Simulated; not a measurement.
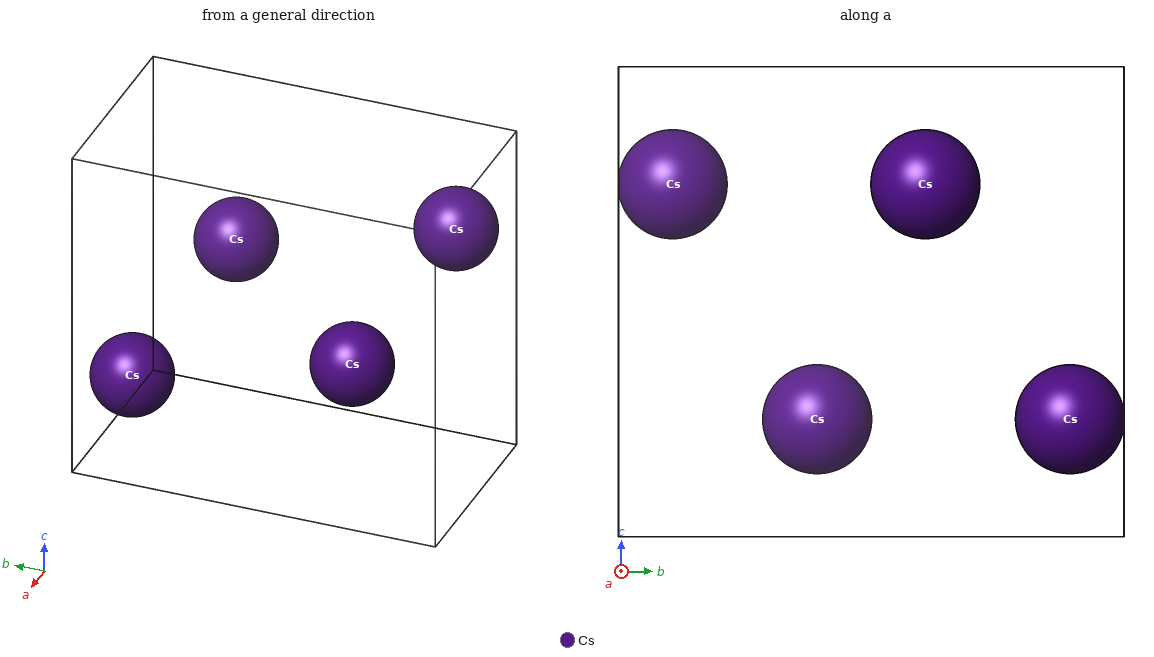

Crystal structure, spheres-only style, seen from a general direction and along the a axis. Thin lines show the conventional unit cell, with boundary atoms drawn in all their periodic places.

The box has a = 5.477 Å, b = 9.903 Å, c = 9.207 Å, α = 90.00°, β = 90.00°, γ = 90.00°.

Q: How many atoms does the cell contain?

A: 4 (caesium), counting shared atoms by their share.

Q: State the space group and its number.

A: Pbcm (No. 57), with Cs on 4d.

It goes back to a structure listed in the Materials Project. Earlier steps of the study may have refined or changed the cell and positions. It was run through an electronic-structure code as a DFT input.

Time and hardware: the run behind this (4 atoms in its input) took 12 s on one thread of Arm Neoverse V2. The host was shared, so the time is rough. The program was a development build.
